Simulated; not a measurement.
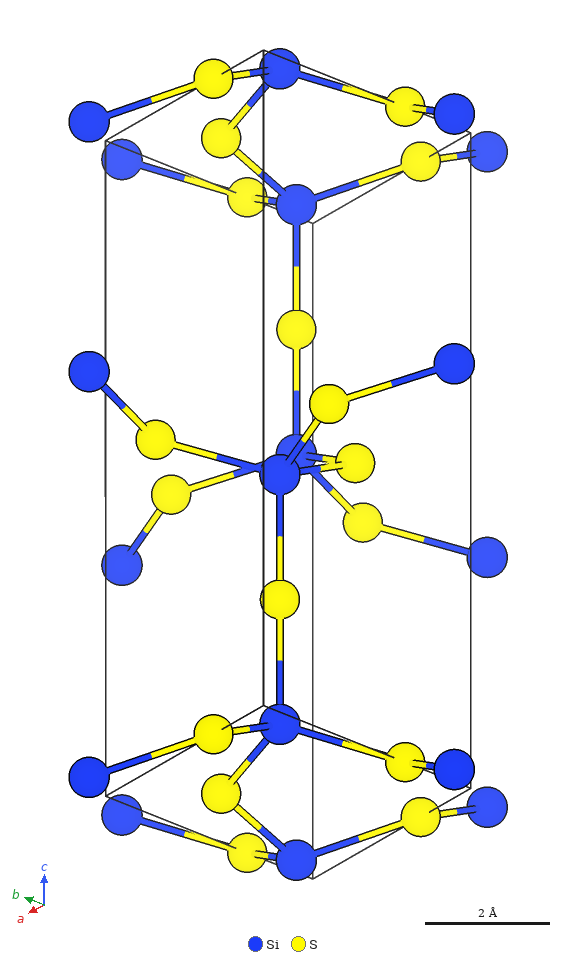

Ball-and-stick representation of a periodic structure, projected from a general direction. The frame is the conventional unit cell; atoms at its boundary are shown with their periodic copies. The first bonded neighbours in the surrounding cells are also shown.

SiS2, space group P6_322 (No. 182), a = 5.94 Å, b = 5.94 Å, c = 11.05 Å, α = 90.00°, β = 90.00°, γ = 120.00°.

The numbers come from an electronic-structure code, DFT r2SCAN, scalar-relativistic, plane waves, PAW, using a kinetic-energy cutoff of 500 eV, 6×6×4 k-points, Gaussian smearing of 0.02 eV, no spin polarisation.

**Does it come out as a metal, or with a gap?**

A semiconductor at this level, with a gap of 1.80 eV.

**What is the pressure at this volume?**

The computed pressure is 0.0 GPa, close to zero.

The initial geometry was a structure listed in the Materials Project, with elements exchanged, so it need not be a known form of the compound. Earlier steps of the study, as a rule a relaxation of our own, may have changed the cell and positions, so they can lie some per cent off the listed ones. A calculation with the program used it as input.

Timing: the run behind this (12 atoms in its input, 2 SCF iterations) took 95 s (wall time) on 2 threads of Arm Neoverse V1, with a peak memory of 1.2 GiB. Launch command: `dft run input.yaml --threads 2 --pin off --max-ram 5120MiB --backend cpu --events-out ev --progress --plain --runs-dir out`. The host was shared, and the program was a development build.
